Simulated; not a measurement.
# A series of single points on Ge

System: Ge (Cmcm, 2 atoms in the cell).
Method: Kohn-Sham DFT of a periodic cell, PBE0, built-in PAW, no spin polarisation.

The 5 runs differ only in the geometry, by an even scaling of the cell at fixed fractional positions. The structure derives from a Materials Project entry.

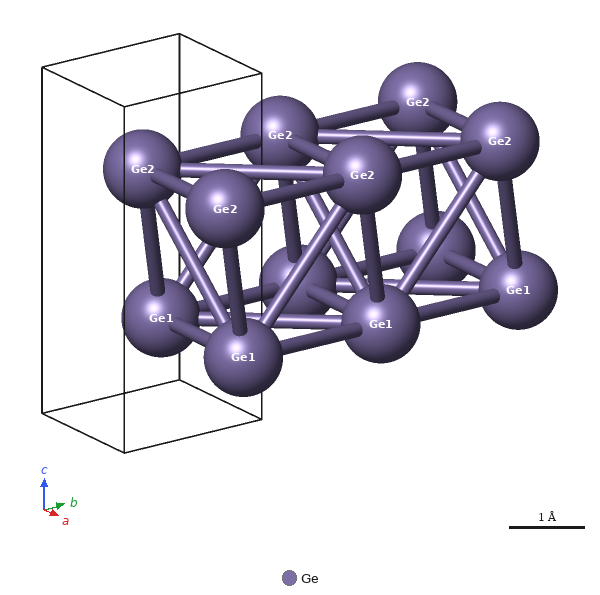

Figure 1. The structure of run 3 (ball-and-stick view of the cell of the calculation, repeated 2 × 3 × 1, seen slightly off an axis; atoms are numbered from 1 in the order of the input).

### Input of run 3
```yaml
crystal:
  lattice:
    - [1.488052925, -2.59468961, 0.0]
    - [1.488052925, 2.59468961, 0.0]
    - [0.0, 0.0, 4.72759579]
  atoms:
    - { symbol: Ge, position: [0.33344663, 0.66655337, 0.25] }
    - { symbol: Ge, position: [0.66655337, 0.33344663, 0.75] }
hamiltonian:
  xc: pbe0
  pseudopotentials: { kind: paw }
kpoints:
  mp_grid: { grid: [6, 6, 4] }
scf:
  occupations: { method: fermi_dirac, width: 0.05 }
output:
  forces: true
  stress: true
  eigenvalues: true
```

Command:
```bash
dft run input.yaml --threads 2 --pin off --max-ram 5632MiB --backend cpu --events-out ev --progress --plain --runs-dir out
```

Lattice vectors (Å) and fractional positions of run 3:
```
   1.488053   -2.594690    0.000000
   1.488053    2.594690    0.000000
   0.000000    0.000000    4.727596
Ge  0.333447  0.666553  0.250000
Ge  0.666553  0.333447  0.750000
```

Run 4 differs from it as follows:
```diff
-    - [1.488052925, -2.59468961, 0.0]
-    - [1.488052925, 2.59468961, 0.0]
-    - [0.0, 0.0, 4.72759579]
+    - [1.4979078673, -2.6118734857, 0.0]
+    - [1.4979078673, 2.6118734857, 0.0]
+    - [0.0, 0.0, 4.7589052838]
```

### Results, with one run withheld

| run | volume per atom (Å³) | free energy per atom, from the lowest run given (meV) | pressure (GPa) |
| --- | --- | --- | --- |
| 1 | 17.158 | 24.24 | 6.67 |
| 2 | 17.888 | 3.64 | 2.50 |
| 3 | 18.253 | 0.00 | 0.72 |
| 4 | 18.618 | ? | ? |
| 5 | 19.349 | 10.63 | −3.61 |

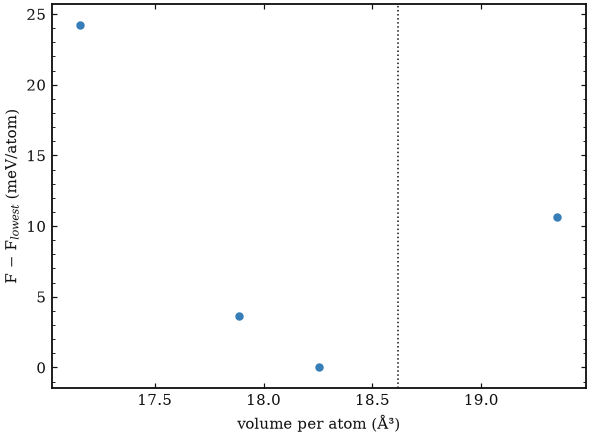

Figure 2. Free energy per atom of the runs given; the dotted line marks run 4.

What should run 4 give?

A quadratic polynomial in V^(−2/3) (the Birch–Murnaghan form), fitted to the 4 runs given, misses them by at most 0.02 meV per atom. With x = V^(−2/3) − 0.14488 Å⁻², it reads F = 0.74059 + 1528.8 x + 5.1243e+05 x² (meV per atom). At run 4 it gives 0.15 meV per atom, and the run itself gives 0.20. The slope of the fit gives a pressure −dF/dV of −0.86 GPa there, and the run prints −0.88 GPa. The fit has its minimum at 18.417 Å³ per atom, where V d²F/dV² gives 81.5 GPa. Cell shape and fractional positions are held, so this is the stiffness under even scaling; the relaxed bulk modulus wasn't computed.

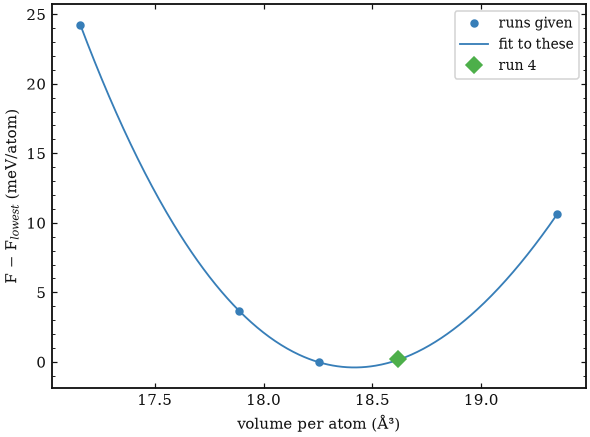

Figure 3. The fit and the withheld run.

### Output, shortened to warnings, some set-up lines, iterations and results (run 4)
```
Warning: output.stress: scf.convergence.dr2_threshold = 1e-7 eV (the SCF's general default) is looser than the 2e-10 eV advised for a printed stress (1e-10 eV for each atom of the cell: 2). What an SCF threshold leaves in a stress goes as its square root, and in the free energy as the threshold itself, and one threshold admits the most on a small cell: of the crystals measured, under no hybrid …
Warning: output.stress: scf.exx.energy_threshold = 1e-6 eV is looser than the 2e-8 eV advised for a stress under a hybrid functional (1e-8 eV for each atom of the cell: 2). Every SCF of the exchange loop can meet its threshold on dr2 while the loop round them stops early: no threshold on dr2 bounds what that leaves in the stress. Set scf.exx.energy_threshold to 2e-8 eV or tighter. The threshold …
Basis set: ecut = 420 eV, 715 PW (Γ), exchange–correlation on 48×48×64 points (8 copies of the dense FFT grid, shifted against one another)
Symmetry: 8 space group operations
k-points: 39 of 144
Initial density: superposition of atomic densities (neutral atoms: chi_scale 0, normalization atom), corrected by the library's trained network
[...]
SCF iter   1: F=—  HF=-8589.255277 eV  |F-HF|=—  |Δ(HF+E_count)|=         —  Δρ=2.54e-3  dr2=1.96e-3  ethr=1.77e-3  ⟨swp⟩=5.3  Hψ=2574  notcnv=0
SCF iter   2: F=—  HF=-8589.255318 eV  |F-HF|=—  |Δ(HF+E_count)|=   4.07e-5  Δρ=1.29e-3  dr2=3.80e-4  ethr=6.99e-6  ⟨swp⟩=3.0  Hψ=1573  notcnv=0  defer=1
SCF iter   3: F=—  HF=-8589.255405 eV  |F-HF|=—  |Δ(HF+E_count)|=   8.75e-5  Δρ=2.11e-4  dr2=1.15e-5  ethr=3.85e-8  ⟨swp⟩=3.0  Hψ=3038  notcnv=0
SCF iter   4: F=—  HF=-8589.255393 eV  |F-HF|=—  |Δ(HF+E_count)|=   1.19e-5  Δρ=7.15e-5  dr2=1.15e-6  ethr=3.85e-8  ⟨swp⟩=3.0  Hψ=1817  notcnv=0
SCF iter   5: F=—  HF=-8589.255394 eV  |F-HF|=—  |Δ(HF+E_count)|=   5.19e-7  Δρ=6.81e-6  dr2=9.95e-9  ethr=4.12e-9  ⟨swp⟩=3.0  Hψ=1415  notcnv=0
[... 21 lines ...]
SCF iter   9: F=—  HF=-8590.639927 eV  |F-HF|=—  |Δ(HF+E_count)|=   3.70e-8  Δρ=1.77e-6  dr2=2.63e-9  ethr=1.00e-12  ⟨swp⟩=4.1  Hψ=2084  notcnv=0
SCF iter  10: F=—  HF=-8590.639927 eV  |F-HF|=—  |Δ(HF+E_count)|=   2.94e-9  Δρ=5.12e-7  dr2=3.49e-10  ethr=1.00e-12  ⟨swp⟩=3.8  Hψ=1844  notcnv=0
SCF iter  11: F=—  HF=-8590.639927 eV  |F-HF|=—  |Δ(HF+E_count)|=  6.48e-10  Δρ=1.99e-7  dr2=6.03e-11  ethr=1.00e-12  ⟨swp⟩=2.2  Hψ=1255  notcnv=0
SCF iter  12: F=-8590.639927 eV  HF=-8590.639927 eV  |F-HF|=3.64e-12  |Δ(HF+E_count)|=  1.00e-10  Δρ=2.19e-8  dr2=8.45e-13  ethr=1.00e-12  ⟨swp⟩=2.0  Hψ=1247  notcnv=0
SCF 3 converged in 12 iterations: F = -8590.639927 eV  dr2 = 8.45e-13
  Residual-converged pass: ⟨swp⟩=4.0  Hψ=1943  notcnv=0  max |occ|·‖R‖ = 9.9e-9 eV (tolerance 1.0e-8 eV)  dr2=8.41e-13  dr2_onsite=1.84e-14  max |Δocc| = 1.8e-12
hybrid outer 2: dexx = +9.918e-7 eV, tail = 2.65e-8 eV, Δε = 2.07e-2 eV (about 7.58e-4 eV left of the loop's levels), ΔF = 6.19e-4 eV/Å (tail 2.64e-4)
hybrid SCF converged: 2 outer / 22 inner (+6 warm-up), last move |dexx| = 9.92e-7 eV, tail = 2.65e-8 eV
Stability not checked: this state was not tested for a lower state beside it, because the functional holds exact exchange (a hybrid, or Hartree-Fock), whose exchange loop this test does not read (fock_operator; see scf.lower_state_search)
Free energy (F): -8590.639927 eV
Frozen-core exchange: fock
Harris-Foulkes:  -8590.639927 eV  (|F-HF|=3.64e-12)
Internal energy: -8590.636750 eV  (E = F + TS)
E sigma→0 (E₀):  -8590.638339 eV
Entropy (-TS):   -0.003177 eV (-1.588 meV/atom)
Fermi energy:    11.582075 eV
--- Per-component energies (eV) ---
  E_band       = -307.446765
  E_kinetic    = 218.458790
  E_local      = -4235.593903  (includes V_loc(G=0)·N_el)
  E_nonlocal   = 832.171563
  E_hartree    = 1855.489555
  E_xc         = -116.438692
  E_vxc        = -99.700740  (∫ρ·V_xc dr)
  E_exx        = -119.797054  (= α·E_x^exact, valence–valence)
  E_paw        = -3949.073541  (= ΣΔE_a)
  E_vpaw       = -494.168443  (= ΣTr[D̂ρ^β])
  E_aug_tail   = 0.000686  (compensation charges beyond the density's cutoff)
  E_ewald      = -3075.047688
  E_core_change = -0.806467  (= ΣΔE_core)
  E_smearing   = -0.003177  (= −TS)
  E_closure    = 0.000000  (closes the sum)
  Σ components = -8590.639927   (vs F -8590.639927, Δ=0.00e0)
--- Forces (eV/Å), atoms counted from 1 ---
  atom   1  Ge     0.00000000     0.02251039     0.00000000
  atom   2  Ge     0.00000000    -0.02251039     0.00000000
  max |Σ_I F_I| component: 0.00e0 eV/Å
--- Stress (GPa, compression-positive) ---
       -2.796397       0.000000       0.000000
        0.000000      -2.938732       0.000000
        0.000000       0.000000       3.092418
  P = ⅓ Tr σ = -0.8809 GPa (-8.809 kbar)
```

Warnings of the run: the exchange loop's threshold is looser than advised for the stress; the SCF threshold is looser than advised for the printed stress.

Time and hardware: 5 timed runs behind this (PBE0 single point; inputs of 2 atoms) needed 29 to 48 s of wall time each (median 37 s), on 2 threads of Intel Xeon at 2.7 GHz. The hosts were shared, so the times are rough. The program was a development build.
